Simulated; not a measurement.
ZrS (slab)

The calculation's input:

```
crystal:
  lattice:
    - [3.8926748905, 0.0, 0.0]
    - [0.0, 3.8926748905, 0.0]
    - [0.0, 0.0, 32.6428502068]
  atoms:
    - { symbol: Zr, position: [0.494333965, 0.4367243677, 0.5340800858] }
    - { symbol: S, position: [-0.0012646207, -0.0441087151, 0.5239447619] }
    - { symbol: Zr, position: [0.0379496552, 0.0681333291, 0.6022449612] }
    - { symbol: S, position: [0.5278492548, 0.5405731447, 0.6135923051] }
    - { symbol: Zr, position: [0.4917273247, 0.4307969722, 0.6939686799] }
    - { symbol: S, position: [0.0030169907, -0.0450700694, 0.6824988522] }
    - { symbol: Zr, position: [0.0352244312, 0.0872110526, 0.7579851194] }
    - { symbol: S, position: [0.5241870204, 0.5530195136, 0.7741761276] }
basis:
  ecutwfc: 420
kpoints:
  mp_grid: { grid: [9, 9, 1] }
hamiltonian:
  xc: pbe
scf:
  occupations: { method: gaussian, width: 0.1 }
output:
  forces: true
  stress: true
  eigenvalues: true
  write_density: true
  write_potential: true
  elf: true
  volumetric_format: npy
efield:
  axis: 3
  dipole_correction: true
  ramp_width: 0.04
```

Run with:

```sh
dft run input.yaml --threads 4 --pin off --max-ram 10240MiB --backend cpu --events-out ev --progress --plain --runs-dir out
```

Not relaxed (largest force component 1.4 eV/Å).

These are results of an electronic-structure code, DFT PBE, scalar-relativistic, plane waves, PAW, not measurements.

### What will maps of the valence pseudo-density and electron localisation function show?

Zr–S (2.66 Å): the density is about 0.32 e/Å³ at the midpoint; the ELF peaks at about 0.85 in the valence shell of S, 0.9 Å from its nucleus, and is about 0.25 at the midpoint (no localised pair shows between them).

### Does the calculation give a band gap?

It has no gap at the Fermi level in this calculation.

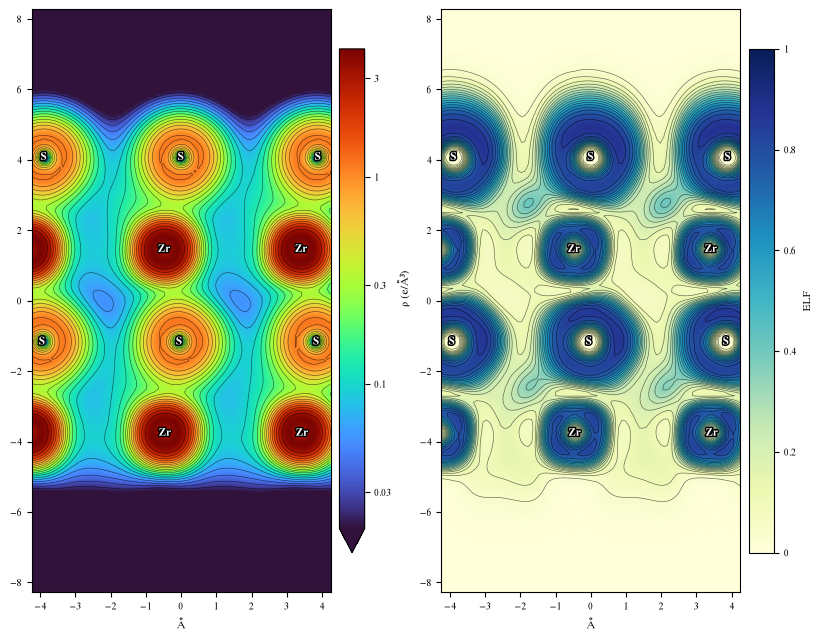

Computed valence pseudo-density and electron localisation function on the (100) plane of the calculation cell, a cut from vacuum to vacuum, in this order. 

The density is the valence pseudo-density of a PAW calculation; it isn't the true density close to the nuclei.

The PBE single point behind this (8 atoms in its input) took 16 s (wall time) on 4 threads of Intel Xeon 6975P-C (Granite Rapids), with a peak memory of 1.2 GiB. The host was shared with other jobs. The program was a development build.
